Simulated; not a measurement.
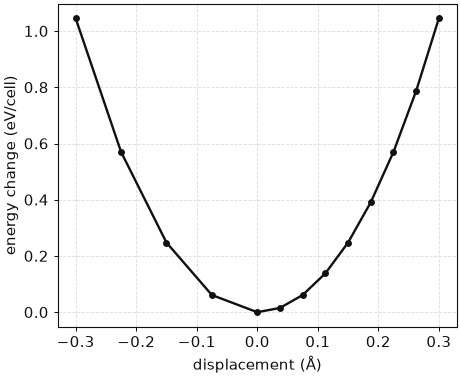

The picture above shows the energy change against displacement for Co₃Si, space group P6_3/mmc (No. 194).

Structure:
```yaml
crystal:
  lattice:
    - [4.88913, 0.00000, 0.00000]
    - [-2.44457, 4.23411, 0.00000]
    - [0.00000, 0.00000, 3.90407]
  atoms:
    - { symbol: Co, position: [0.16642, 0.33284, 0.75000] }
    - { symbol: Co, position: [0.66716, 0.83358, 0.75000] }
    - { symbol: Co, position: [0.16642, 0.83358, 0.75000] }
    - { symbol: Co, position: [0.83358, 0.66716, 0.25000] }
    - { symbol: Co, position: [0.33284, 0.16642, 0.25000] }
    - { symbol: Co, position: [0.83358, 0.16642, 0.25000] }
    - { symbol: Si, position: [0.66667, 0.33333, 0.75000] }
    - { symbol: Si, position: [0.33333, 0.66667, 0.25000] }
```

Method: all atoms of one element of a crystal moved along a line, all else fixed, by plane-wave density functional theory with PAW datasets, free energies less that of the undisturbed cell, pressure positive in compression; scalar-relativistic. Level: PBEsol, no spin polarisation.

wave cutoff 420 eV; k mesh 12×12×10; occupations Gaussian; smearing width 0.15 eV; k shift (0, 0, 0) (mesh steps); start relaxed; moved element Si; direction (0, 0, 1) (Cartesian unit vector).

The points at displacement −0.225, −0.075, 0.15 and 0.3 follow from computed ones by symmetry.

From this curve and the settings, what does the calculation give for the force along the direction (sum over moved atoms) and pressure at the same points?

The force along the direction (sum over moved atoms) falls from 7.4 eV/Å at displacement −0.3000 Å to −7.4 eV/Å at 0.3000 Å, and changes sign near 0.000 Å. The pressure goes from 6.903 GPa at displacement −0.3000 Å to 6.903 GPa at 0.3000 Å, not monotonically, with a low of 0.066 GPa at 0.0000 Å.

```csv
displacement (Å),force along the direction (sum over moved atoms) (eV/Å),pressure (GPa)
-0.3000,7.4,6.903
-0.2250,5.3,3.865
-0.1500,3.4,1.739
-0.0750,1.6,0.482
0.0000,0.0,0.066
0.0375,-0.8,0.170
0.0750,-1.6,0.482
0.1125,-2.5,1.005
0.1500,-3.4,1.739
0.1875,-4.3,2.692
0.2250,-5.3,3.865
0.2625,-6.3,5.267
0.3000,-7.4,6.903
```

Caveats: no spin polarisation, a magnetic state may lie lower.

Cost: 9 of the runs behind this (PBEsol single point; inputs of 8 atoms) took 5.5 to 14 s of wall time each (median 9.4 s), on 2 threads of AMD EPYC 9R45 (Zen 5). Launch command: `dft run input.yaml --threads 2 --pin off --max-ram 5120MiB --backend cpu --events-out ev --progress --plain --runs-dir out`. The hosts were shared, so the times are rough. The program was a development build.
